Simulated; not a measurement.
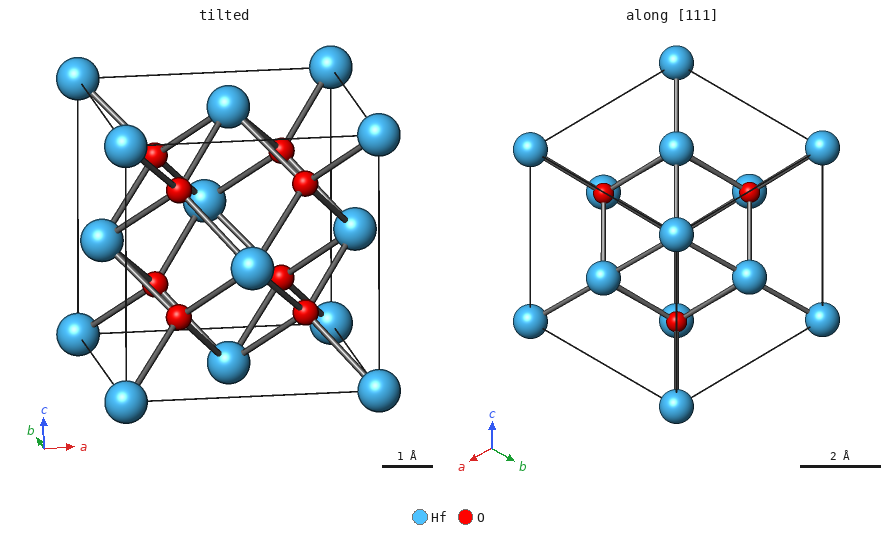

This ball-and-stick model is shown slightly off an axis and along [111]. The frame is the drawn cell (a repeat of the simulation cell); atoms at its boundary are shown with their periodic copies. Cell: a = 5.186 Å, b = 5.186 Å, c = 5.339 Å, α = 89.70°, β = 90.30°, γ = 90.07°.

The material is HfO₂. Strictly the space group is C2 (No. 5, within 0.01 Å). It is a distorted form of a face-centred cubic structure, space group Fm-3m (No. 225) within 0.25 Å: fluorite (CaF₂ type). It has 12 atoms to the cell (4 Hf, 8 O). Hf bonds to eight O in a cubic arrangement at about 2.2 to 2.3 Å. O bonds to four Hf in a tetrahedral arrangement at about 2.2 to 2.3 Å. Not all metal-metal contacts are counted. The bonds build a three-dimensional framework.

Provenance: a structure as deposited in the Crystallography Open Database. The cell was then strained or its atoms displaced on purpose. It was run through an electronic-structure code as a DFT input.

At this level of theory the cell isn't at rest (stretched, at -16 GPa), so its distances can differ from those at equilibrium, the more so the softer the solid.

Time and hardware: the PBE single point behind this (3 atoms in its input) took 27 s of wall time on one thread (processor not recorded). Command: `dft run input.yaml --threads 1 --pin off --max-ram 1331MiB --backend cpu --events-out ev --progress --plain --runs-dir out`. The program was a development build.
